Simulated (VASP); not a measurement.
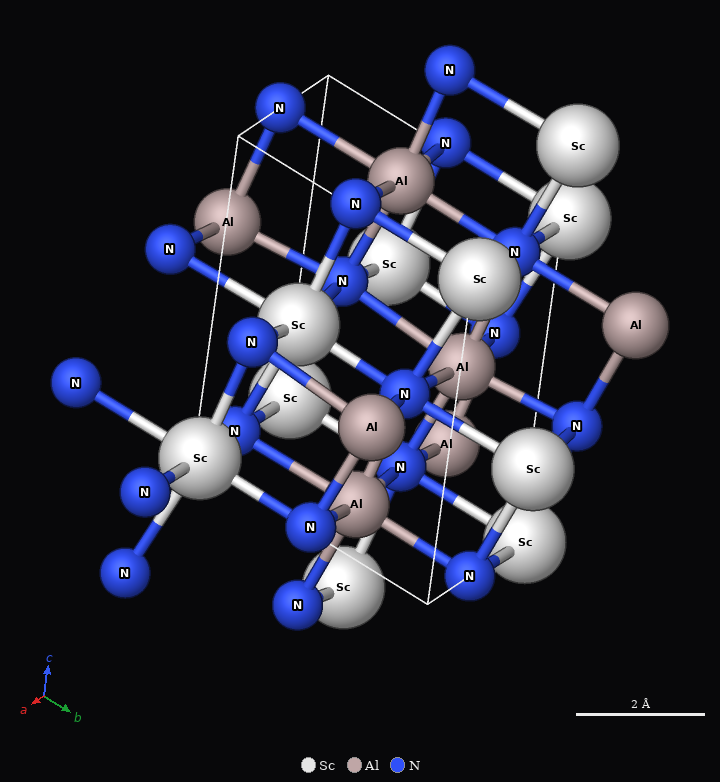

Fig. 1: The structure as given in the input (ball-and-stick view of the cell of the calculation, set on other vectors, seen slightly off an axis; bonded neighbours outside the cell are drawn too). Near neighbours in the crystal (not all of them lie inside the picture): Sc has 6 N at 1.99 to 2.42 Å; Al has 6 N at 1.96 to 2.34 Å; N has 3 Al at 1.96 to 2.34 Å and 3 Sc at 1.99 to 2.42 Å.

# ScAlN2: single-point calculation

The run: single-point calculation of ScAlN2 (P1, 8 atoms in the cell). Method and program: Kohn-Sham DFT of a periodic cell, PBE, VASP PAW PBE potentials, recommended, no spin polarisation (VASP 6.6.1).

The structure derives from a Materials Project entry. It belongs to a series of runs on one base structure; here: grid = ENCUT=460 k=4x4x4 ISMEAR=0 SIGMA=0.05 PREC=Accurate EDIFF=0.0001 LREAL=False ADDGRID=False LASPH=True; atoms moved at random by about 0.1 A.

### OSZICAR
```
N       E                     dE             d eps       ncg     rms          rms(c)
DAV:   1     0.619523406206E+03    0.61952E+03   -0.20142E+04  2088   0.157E+03
DAV:   2     0.447124128719E+02   -0.57481E+03   -0.56343E+03  2368   0.574E+02
DAV:   3    -0.698412429915E+02   -0.11455E+03   -0.10986E+03  3553   0.204E+02
DAV:   4    -0.767355812861E+02   -0.68943E+01   -0.68633E+01  3296   0.537E+01
DAV:   5    -0.768813000009E+02   -0.14572E+00   -0.14504E+00  3296   0.958E+00    0.257E+01
DAV:   6    -0.642227679944E+02    0.12659E+02   -0.70689E+01  3208   0.610E+01    0.106E+01
DAV:   7    -0.643133190061E+02   -0.90551E-01   -0.34687E+00  3312   0.162E+01    0.700E+00
DAV:   8    -0.642389647902E+02    0.74354E-01   -0.54825E-01  3016   0.542E+00    0.986E-01
DAV:   9    -0.642216367624E+02    0.17328E-01   -0.68049E-02  3216   0.172E+00    0.500E-01
DAV:  10    -0.642202539196E+02    0.13828E-02   -0.14245E-02  3112   0.104E+00    0.140E-01
DAV:  11    -0.642203522963E+02   -0.98377E-04   -0.85446E-04  2632   0.267E-01
   1 F= -.64220352E+02 E0= -.64220352E+02  d E =-.441534E-15
```

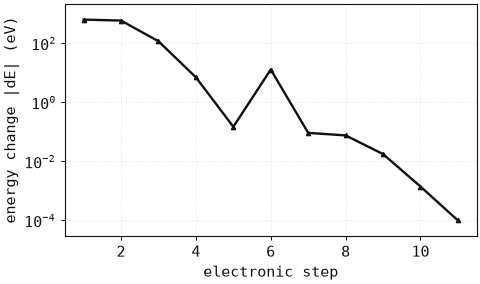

Fig. 2: Convergence of the self-consistent field: energy change |dE| against the electronic step. It takes 11 electronic steps. The density is held fixed in the first few steps, and dE rises again when its update begins.

### Parts of OUTCAR
```
SYSTEM = ScAlN2
   PREC = Accurate
   ENCUT = 460
   EDIFF = 1E-4
   ISMEAR = 0
   LREAL = .FALSE.
   LASPH = .TRUE.
   NELM = 100
   ISIF = 2
   GGA = PE

 Found     36 irreducible k-points:

 Following reciprocal coordinates:
            Coordinates               Weight
  0.000000  0.000000  0.000000      1.000000
  0.250000  0.000000  0.000000      2.000000
  0.000000  0.250000  0.000000      2.000000
  0.000000  0.250000 -0.250000      2.000000
  0.250000  0.000000 -0.250000      2.000000
  0.500000  0.000000  0.000000      1.000000
   k-points           NKPTS =     36   k-points in BZ     NKDIM =     36   number of bands    NBANDS=     29
   number of dos      NEDOS =    301   number of ions     NIONS =      8
   total plane-waves  NPLWV =  64000
   dimension x,y,z NGX =    40 NGY =   40 NGZ =   40
   dimension x,y,z NGXF=    80 NGYF=   80 NGZF=   80
   ions per type =               2   2   4
   NGX,Y,Z   is equivalent  to a cutoff of  12.73, 12.73, 12.73 a.u.
   NGXF,Y,Z  is equivalent  to a cutoff of  25.45, 25.45, 25.45 a.u.
 SYSTEM =  ScAlN2
   PREC   = accura    normal or accurate (medium, high low for compatibility)
   ISTART =      0    job   : 0-new  1-cont  2-samecut
   ICHARG =      2    charge: 1-file 2-atom 10-const
   ISPIN  =      1    spin polarized calculation?
   LNONCOLLINEAR =      F non collinear calculations
   LSORBIT =      F    spin-orbit coupling
   LASPH  =      T    aspherical Exc in radial PAW
   ENCUT  =  460.0 eV  33.81 Ry    5.81 a.u.   9.14  9.14  9.14*2*pi/ulx,y,z
   NELM   =    100;   NELMIN=  2; NELMDL= -5     # of ELM steps
   EDIFF  = 0.1E-03   stopping-criterion for ELM
   LREAL  =      F    real-space projection
   EDIFFG = 0.1E-02   stopping-criterion for IOM
   NSW    =      0    number of steps for IOM
   IBRION =     -1    ionic relax: 0-MD 1-quasi-New 2-CG
   NFREE  =      0    steps in history (QN), initial steepest desc. (CG)
   ISIF   =      2    stress and relaxation
   ISYM   =      2    0-nonsym 1-usesym 2-fastsym
   POTIM  = 0.5000    time-step for ionic-motion
   TEBEG  =    0.0;   TEEND  =   0.0 temperature during run
   PSTRESS=    0.0 pullay stress
   NELECT =      48.0000    total number of electrons
   NUPDOWN=      -1.0000    fix difference up-down
   EMIN   =  10.00;   EMAX   =-10.00  energy-range for DOS
   EFERMI =   0.00;   METHOD = LEGACY
   ISMEAR =     0;   SIGMA  =   0.05  broadening in eV -4-tet -1-fermi 0-gaus
   EFERMI_NEDOS =   21; number of points for ismear=-14 and -15
   IALGO  =     38    algorithm
   IMIX   =      4    mixing-type and parameters
     AMIX     =   0.40;   BMIX     =  1.00
     AMIX_MAG =   1.60;   BMIX_MAG =  1.00
  volume/ion in A,a.u.               =      10.16        68.54
  Fermi-wavevector in a.u.,A,eV,Ry     =   1.373681  2.595880 25.674176  1.886999
  Thomas-Fermi vector in A             =   2.499176
   LORBIT       =      0    0 simple, 1 ext, 2 COOP (PROOUT), +10 PAW based schemes
   GGA     = PE    functional components
   LHFCALC =     F    Hartree Fock is set to
   AEXX    =    0.0000 exact exchange contribution
   IVDW    =     0    specifies the selected vdW correction
   LEPSILON=     F    determine dielectric tensor
   LRPA    =     F    only Hartree local field effects (RPA)
 non-spin polarized calculation
 Gauss-broadening in eV      SIGMA  =   0.05
  energy-cutoff  :      460.00
  volume of cell :       81.25
 maximum number of plane-waves:      1854
 NGX is ok and might be reduce to    40
   NGX = 19   NGY = 19   NGZ = 19

 number of electron      48.0000001 magnetization

 Free energy of the ion-electron system (eV)
  ---------------------------------------------------
  ext. energy  EPLUGINS =         0.00000000
  ---------------------------------------------------
  free energy    TOTEN  =       -64.22035230 eV

  energy without entropy =      -64.22035230  energy(sigma->0) =      -64.22035230

 E-fermi :   7.2799     XC(G=0): -11.9085     alpha+bet :-16.7191

 val. band max:        7.0170385181   @ k =   0.0000   0.0000   0.0000
 cond. band min:       8.3386989906   @ k =   0.5000   0.5000   0.5000
 fundamental gap:      1.3216604725
 Fermi energy:         7.2798564043

 k-point     1 :       0.0000    0.0000    0.0000
  band No.  band energies     occupation
      1     -40.8384      2.00000
      2     -40.4934      2.00000
      3     -19.7811      2.00000
      4     -19.5903      2.00000
      5     -19.5666      2.00000
      6     -19.3019      2.00000
      7     -19.2867      2.00000
      8     -19.1772      2.00000
      9      -8.2722      2.00000
     10      -5.9275      2.00000
     11      -5.6874      2.00000
     12      -5.6436      2.00000
     13       2.4473      2.00000
     14       2.6315      2.00000
     15       2.6932      2.00000
     16       3.0871      2.00000
     17       3.3382      2.00000
     18       3.4143      2.00000
     19       3.9933      2.00000
     20       5.8485      2.00000
     21       5.9695      2.00000
     22       6.7034      2.00000
     23       6.9387      2.00000
     24       7.0170      2.00000
     25       8.7882      0.00000
     26      10.1025      0.00000
     27      10.4583      0.00000
     28      10.9544      0.00000
     29      11.2630      0.00000

 k-point     2 :       0.2500    0.0000    0.0000
  band No.  band energies     occupation
      1     -40.8330      2.00000
      2     -40.4985      2.00000
      3     -19.7723      2.00000
      4     -19.6222      2.00000
      5     -19.6021      2.00000
      6     -19.2876      2.00000
      7     -19.2710      2.00000
      8     -19.1923      2.00000
      9      -7.8221      2.00000
     10      -6.0713      2.00000
     11      -5.8715      2.00000
     12      -5.4325      2.00000
     13       1.7689      2.00000
     14       2.3826      2.00000
     15       2.4820      2.00000
     16       2.6126      2.00000
     17       3.4988      2.00000
     18       4.4265      2.00000
     19       4.9320      2.00000
     20       5.1936      2.00000
     21       5.3230      2.00000
     22       5.7069      2.00000
     23       6.3991      2.00000
     24       6.6736      2.00000
     25       9.7560      0.00000
     26      10.0720      0.00000
     27      10.2761      0.00000
     28      11.7158      0.00000
     29      11.8487      0.00000

 k-point     3 :       0.0000    0.2500    0.0000
  band No.  band energies     occupation
      1     -40.8349      2.00000
      2     -40.4964      2.00000
      3     -19.7739      2.00000
      4     -19.6319      2.00000
      5     -19.5758      2.00000
      6     -19.3038      2.00000
      7     -19.2846      2.00000
      8     -19.1807      2.00000
      9      -7.8134      2.00000
     10      -6.1005      2.00000
     11      -5.8205      2.00000
     12      -5.4364      2.00000
     13       1.7595      2.00000
     14       2.2703      2.00000
     15       2.4199      2.00000
     16       2.6220      2.00000
     17       3.7535      2.00000
     18       4.4524      2.00000
     19       4.8837      2.00000
     20       5.2143      2.00000
     21       5.2822      2.00000
     22       5.5699      2.00000
     23       6.4424      2.00000
     24       6.6214      2.00000
     25       9.7132      0.00000
     26      10.0183      0.00000
     27      10.4834      0.00000
     28      11.6131      0.00000
     29      11.8040      0.00000

 k-point     4 :       0.0000    0.2500   -0.2500
  band No.  band energies     occupation
      1     -40.8355      2.00000
      2     -40.4958      2.00000
      3     -19.8047      2.00000
      4     -19.6147      2.00000
      5     -19.5935      2.00000
      6     -19.2916      2.00000
      7     -19.2808      2.00000
      8     -19.1621      2.00000
      9      -7.8214      2.00000
     10      -6.0863      2.00000
     11      -5.8679      2.00000
     12      -5.4177      2.00000
     13       1.8103      2.00000
     14       2.3478      2.00000
     15       2.4743      2.00000
     16       2.6214      2.00000
     17       3.5558      2.00000
     18       4.6102      2.00000
     19       4.7492      2.00000
     20       5.1303      2.00000
     21       5.2690      2.00000
     22       5.6513      2.00000
     23       6.5165      2.00000
     24       6.6435      2.00000
     25       9.7948      0.00000
     26      10.2276      0.00000
     27      10.4722      0.00000
     28      11.4559      0.00000
     29      11.6916      0.00000

 k-point     5 :       0.2500    0.0000   -0.2500
  band No.  band energies     occupation
      1     -40.8352      2.00000
      2     -40.4962      2.00000
      3     -19.7770      2.00000
      4     -19.6326      2.00000
      5     -19.5745      2.00000
      6     -19.3035      2.00000
      7     -19.2873      2.00000
      8     -19.1760      2.00000
      9      -7.8133      2.00000
     10      -6.0855      2.00000
     11      -5.8436      2.00000
     12      -5.4242      2.00000
     13       1.7744      2.00000
     14       2.2352      2.00000
     15       2.4077      2.00000
     16       2.6276      2.00000
     17       3.7357      2.00000
     18       4.4810      2.00000
     19       4.8555      2.00000
     20       5.1902      2.00000
     21       5.3615      2.00000
     22       5.5615      2.00000
     23       6.4397      2.00000
     24       6.6104      2.00000
     25       9.7990      0.00000
     26       9.9581      0.00000
     27      10.5322      0.00000
     28      11.6080      0.00000
     29      11.7747      0.00000

 k-point     6 :       0.5000    0.0000    0.0000
  band No.  band energies     occupation
      1     -40.8273      2.00000
      2     -40.5037      2.00000
      3     -19.7637      2.00000
      4     -19.6739      2.00000
      5     -19.6140      2.00000
      6     -19.2690      2.00000
      7     -19.2534      2.00000
      8     -19.2162      2.00000
      9      -6.8791      2.00000
     10      -6.6836      2.00000
     11      -6.1078      2.00000
     12      -5.2177      2.00000
     13       1.7965      2.00000
     14       2.2114      2.00000
     15       2.3811      2.00000
     16       2.6899      2.00000
     17       3.2197      2.00000
     18       3.8119      2.00000
     19       4.6051      2.00000
     20       4.6281      2.00000
     21       5.5470      2.00000
     22       5.9751      2.00000
     23       6.1607      2.00000
     24       6.2424      2.00000
     25       9.6864      0.00000
     26      11.0380      0.00000
     27      11.4155      0.00000
     28      11.8057      0.00000
     29      11.9468      0.00000

 [... further k-points ...]

------------------------ aborting loop because EDIFF is reached ----------------------------------------

  FORCE on cell =-STRESS in cart. coord.  units (eV):
  Direction    XX          YY          ZZ          XY          YZ          ZX
  --------------------------------------------------------------------------------------
  -------------------------------------------------------------------------------------
  Total        2.6639785      2.2162166      0.9429951      0.2731725      1.5348102      0.0115699
  in kB       52.5330928     43.7033229     18.5956637      5.3869048     30.2661322      0.2281557
  external PRESSURE =      38.2773598 kB  Pullay stress =       0.0000000 kB

 VOLUME and BASIS-vectors are now :
 -----------------------------------------------------------------------------
  energy-cutoff  :      460.00
  volume of cell :       81.25
      direct lattice vectors                 reciprocal lattice vectors
    -2.199484000  2.199484000  4.198621500     0.000000000  0.227326046  0.119086705
     2.199484000 -2.199484000  4.198621500     0.227326046  0.000000000  0.119086705
     2.199484000  2.199484000 -4.198621500     0.227326046  0.227326046  0.000000000

 POSITION                                       TOTAL-FORCE (eV/Angst)
 -----------------------------------------------------------------------------------
      0.07048      0.08395      0.04908        -0.707409     -1.501279     -1.371190
      0.08706      2.07863      2.07673        -1.340896      2.530810      0.782257
      2.24825      2.09394      0.00429         0.004714      0.847390     -0.343288
      2.27751      0.03015      2.02909        -0.144972     -0.345422      1.028171
      2.08779      2.20702      1.97375         2.071204      0.050449      0.072662
      2.16936     -0.00769      0.07212         0.662148      0.645620      0.286381
     -0.06038      0.09354      2.16935        -0.241988     -2.046804      0.581939
      2.16997      0.01892      4.13661        -0.302801     -0.180764     -1.036931
 -----------------------------------------------------------------------------------
    total drift:                               -0.000387     -0.009425      0.005911

  FREE ENERGIE OF THE ION-ELECTRON SYSTEM (eV)
  ---------------------------------------------------
  free  energy   TOTEN  =       -64.2203522963 eV

  energy  without entropy=      -64.2203522963  energy(sigma->0) =      -64.22035230
```

### CONTCAR
```
ScAlN2
   1.00000000000000
    -2.1994840000000000    2.1994840000000000    4.1986214999999998
     2.1994840000000000   -2.1994840000000000    4.1986214999999998
     2.1994840000000000    2.1994840000000000   -4.1986214999999998
  Sc              Al              N
     2     2     4
Direct
     0.0249299999999977    0.0218679999999978    0.0351080000000010
     0.7198369999999983    0.2671029999999988    0.4923179999999974
     0.4765170000000012    0.5115959999999973    0.9870919999999970
     0.2484910000000013    0.7593749999999986    0.5245910000000009
     0.7367599999999968    0.7096570000000000    0.9763230000000007
     0.0068389999999994    0.5017399999999981    0.4914029999999983
     0.2796039999999991    0.2446150000000031    0.0075379999999967
     0.4969159999999988    0.9859050000000025    0.4975909999999999

  0.00000000E+00  0.00000000E+00  0.00000000E+00
  0.00000000E+00  0.00000000E+00  0.00000000E+00
  0.00000000E+00  0.00000000E+00  0.00000000E+00
  0.00000000E+00  0.00000000E+00  0.00000000E+00
  0.00000000E+00  0.00000000E+00  0.00000000E+00
  0.00000000E+00  0.00000000E+00  0.00000000E+00
  0.00000000E+00  0.00000000E+00  0.00000000E+00
  0.00000000E+00  0.00000000E+00  0.00000000E+00
```

This output came from the following input.

### INCAR
```
SYSTEM = ScAlN2
  PREC = Accurate
  ENCUT = 460
  EDIFF = 1E-4
  ISMEAR = 0
  SIGMA = 0.05
  LREAL = .FALSE.
  LASPH = .TRUE.
  NELM = 100
  ALGO = Normal
  ISIF = 2
  LWAVE = .FALSE.
  LCHARG = .FALSE.
  GGA = PE
  ADDGRID = .FALSE.
```

### KPOINTS
```
Automatic mesh
0
G
  4 4 4
  0 0 0
```

### POSCAR
```
ScAlN2
1.0
   -2.1994840000      2.1994840000      4.1986215000
    2.1994840000     -2.1994840000      4.1986215000
    2.1994840000      2.1994840000     -4.1986215000
Sc Al N
2 2 4
Direct
    0.0249300000      0.0218680000      0.0351080000
    0.7198370000      0.2671030000      0.4923180000
    0.4765170000      0.5115960000     -0.0129080000
    0.2484910000      0.7593750000      0.5245910000
    0.7367600000      0.7096570000     -0.0236770000
    0.0068390000      0.5017400000      0.4914030000
    0.2796040000      0.2446150000      0.0075380000
    0.4969160000      0.9859050000      0.4975910000
```

Launched with:
```bash
cat potpaw_PBE.64/Sc_sv/POTCAR potpaw_PBE.64/Al/POTCAR potpaw_PBE.64/N/POTCAR > POTCAR
mpirun -np 1 vasp_std > vasp.out
```

### Results in brief

| quantity | value |
| --- | --- |
| outcome | converged |
| space group (tolerance 0.01 Å) | P1 (1) |
| electrons treated | 48 |
| free energy | −64.2204 eV |
| Fermi energy | 7.280 eV |
| gap on the k-point mesh | 1.32 eV |
| pressure | 3.83 GPa |
| largest force (length of the vector) | 2.969 eV/Å |
| hardware | 1 thread of AMD EPYC (Zen 4), 64 GiB of memory available, shared host |
| wall time | 64 s |
| peak memory | 0.24 GiB |

Settings noted for this run: grid = ENCUT=460 k=4x4x4 ISMEAR=0 SIGMA=0.05 PREC=Accurate EDIFF=0.0001 LREAL=False ADDGRID=False LASPH=True; atoms moved at random by about 0.1 A. The settings depart from the standard set-up of this series, which can bear on the numbers.
